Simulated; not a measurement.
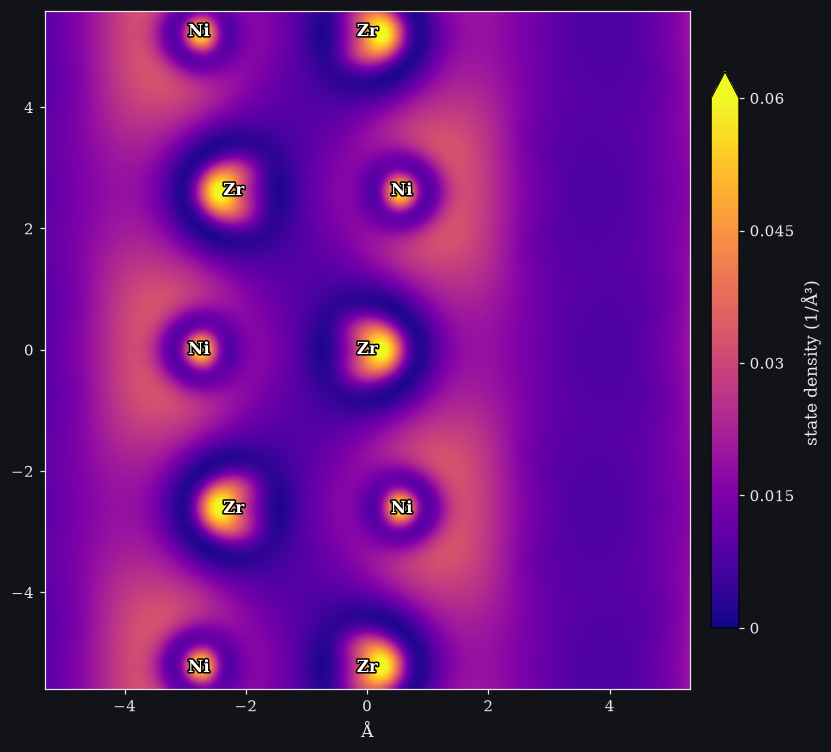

*ZrNi. Density of the Kohn–Sham states from −7.1 to −4.7 eV about the Fermi level (the lower third of the occupied valence band), scaled to one electron a cell: a map on the (101) plane of the conventional cell.*

Space group Cmcm; the calculation finds a residual pressure of about −4 GPa at this fixed cell; spin-polarised.

All numbers below come from DFT PBEsol, scalar-relativistic, plane waves, PAW.

Core electrons are frozen (PAW), so the fields are smoothed inside the atomic spheres.

Which atoms and orbitals make up these states?

Löwdin projections on the PAW files' atomic orbitals give Zr 5s (45 %) and Ni 4s (40 %).
- In space (atomic cells sized by Bader volumes) the density divides as Ni about 65 % and Zr about 35 %. The two measures disagree here: the projection uses a minimal set of atomic orbitals, while the spatial cells share out diffuse density by volume.
- It peaks in the middle of the shortest Ni–Ni contact.

Cost of the run: 3.5 min on 2 threads of Arm Neoverse N1 (shared host), peak memory 1.2 GiB.
